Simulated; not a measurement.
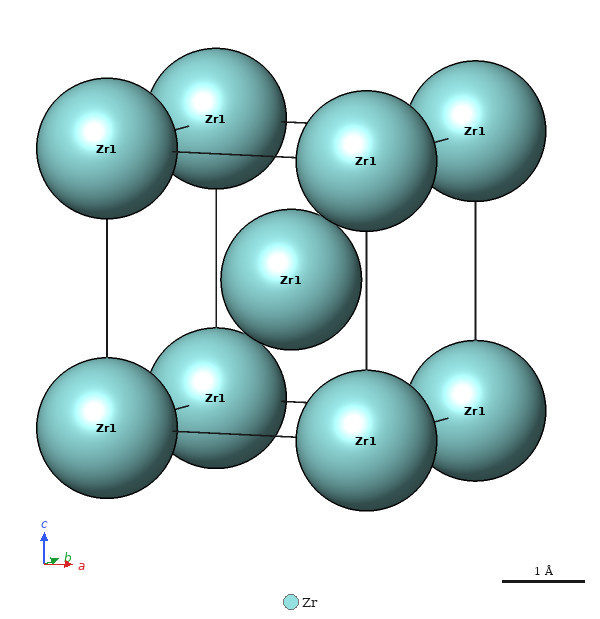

This is a symmetric starting cell of Zr (made from another compound by putting Zr in place of Ti). Style: spheres-only. Shown: the conventional cell (2 times the calculation's cell), slightly off an axis. Lengths and directions refer to the drawn axes.

Theory: DFT PBE, scalar-relativistic, plane waves, PAW. Settings: plane-wave cutoff 420 eV; k-point mesh 16 × 16 × 16; occupations gaussian; smearing width 0.1 eV; no spin polarisation.

The variant: All lengths are scaled by +4.7 % (volume +14.9 %), the atoms keeping their fractional coordinates. No relaxation follows. The starting cell wasn't computed here and needn't be at equilibrium, so the pressure needn't be due to the change alone.

### What is the effect?

The pressure is −3.9 GPa (not all of it need come from the change, since the unchanged cell can be under pressure at this level too). All forces vanish by symmetry. Some distances before and after: Zr–Zr 3.467 → 3.631 Å, Zr–Zr 3.002 → 3.145 Å. The space group stays Im-3m (No. 229).

Drawn alike, the variant:

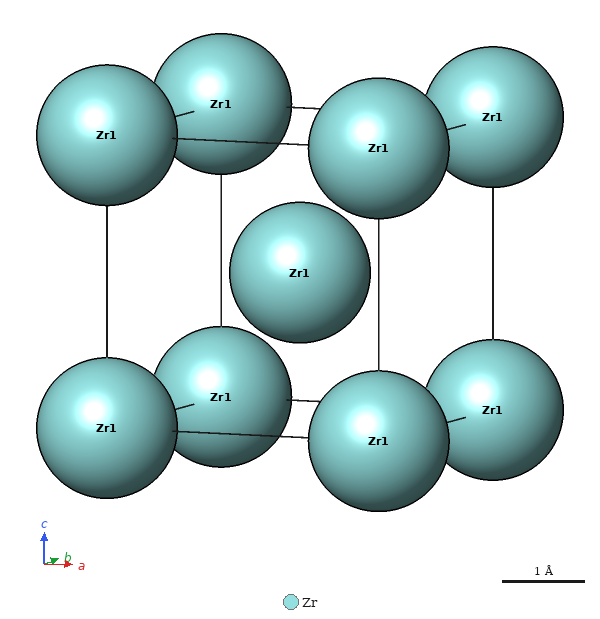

Run time: the PBE single point behind this took 2.5 s of wall time on one thread (processor not recorded). The program was a development build.
